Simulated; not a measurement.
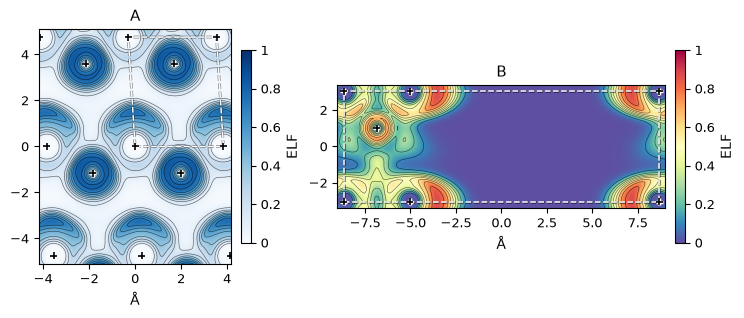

The ELF of 2 systems, each on a plane through atoms (crosses mark nuclei in the plane).

Computed with an electronic-structure code, DFT PBE+D3(BJ), scalar-relativistic, plane waves, PAW.

System 1: SnO, the (010) plane of the conventional cell. Space group P2₁/m; changed on purpose from its base cell (strain +0.0625 x Voigt [0, 0, 0, 1, 0, 0], atoms carried along); not relaxed (largest force 0.3 eV/Å).

```
Sn O
1.0
     0.00000    3.83710    0.11991
     3.83710    0.00000    0.00000
     0.00000   -0.14882   -4.76213
Sn O
2 2
Cartesian
  2.8778 0.8467 -3.5738
  0.9593 2.8416 -1.0684
  2.8778 2.8778 0.0899
  0.9593 0.9593 0.0300
```

System 2: Te$_{2}$W, the (110) plane of the conventional cell. Space group P-6m2; a structure from a database of computed crystals, not necessarily the ambient phase.

```
CELL_PARAMETERS angstrom
3.50934 0.00000 0.00000
-1.75467 3.03917 0.00000
0.00000 0.00000 17.35043
ATOMIC_POSITIONS crystal
Te 0.33333 0.66667 0.89485
Te 0.33333 0.66667 0.10515
W 0.00000 0.00000 0.00000
```

**Match each panel to its system.**

Panel A is system 1, SnO: the plane holds Sn and O. Sn–O (2.18 Å): the ELF peaks at about 0.85 in the valence shell of O, 0.6 Å from its nucleus, and is about 0.20 at the midpoint; no localised pair shows between them. Panel B is system 2, Te$_{2}$W: the plane holds Te and W. Te–W (2.73 Å): the ELF peaks at about 0.65 between the atoms.

Wall-clock times: PBE+D3(BJ) single point (4 atoms), 24 s on one thread of Intel Xeon 6975P-C (Granite Rapids); PBE+D3(BJ) cell relaxation (3 atoms), 69 s on one thread of Intel Xeon Platinum 8375C (Ice Lake). Launch command: `dft run input.yaml --threads 1 --pin off --max-ram 2560MiB --backend cpu --events-out ev --progress --plain --runs-dir out`. This isn't a like-for-like benchmark. The hosts were shared with other jobs. The program was a development build.
